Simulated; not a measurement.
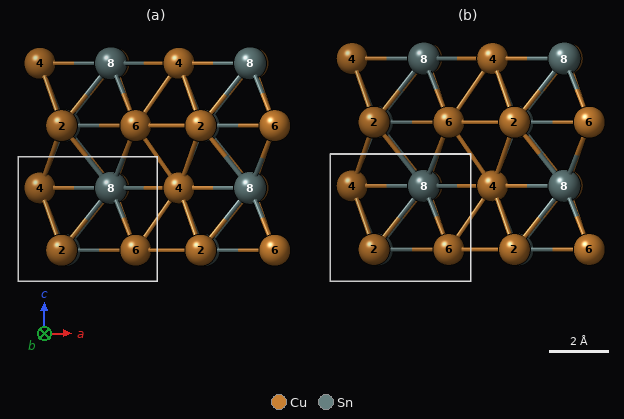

The structure of solid Cu3Sn (set up in P6_3/mmc) before (left) and after (right) a relaxation, at one scale.

Style: ball-and-stick. Shown: the cell of the calculation, repeated 2 × 1 × 2 with one cell outlined, along the b axis.

All numbers below come from DFT PBE, scalar-relativistic, plane waves, PAW. (plane-wave cutoff 420 eV; k-point mesh 6 × 6 × 8; occupations gaussian; smearing width 0.1 eV; no spin polarisation; cell and atoms relaxed; force threshold 0.005 eV/Å; at most 80 steps)

Q: Describe what moved and what it gained.

A: Over 4 accepted moves (5 points after the start) the energy falls by 9.4 meV per atom. Largest force component: 0.032 eV/Å at the start, 0.00084 eV/Å at the end. The pressure goes from 5.09 to −0.02 GPa. At 1 point the geometry stayed and the basis and grid were re-selected for the new cell (energy shift of 0.4 meV per atom at most each time). The atoms keep their places relative to the cell (all moves are under 0.005 Å). Cell: a = b 5.507 → 5.561 Å (+1.0 %), c 4.273 → 4.367 Å (+2.2 %). Volume +4.2 %. Near-neighbour distances that change, for instance: Cu–Sn 2.726 → 2.774 Å, Cu–Cu 2.602 → 2.649 Å, Cu–Sn 2.755 → 2.783 Å, Cu–Cu 2.573 → 2.598 Å. The space group stays P6_3/mmc (No. 194). The run took 76 s on 2 threads of Arm Neoverse V2 (shared host), peak memory 0.61 GiB.
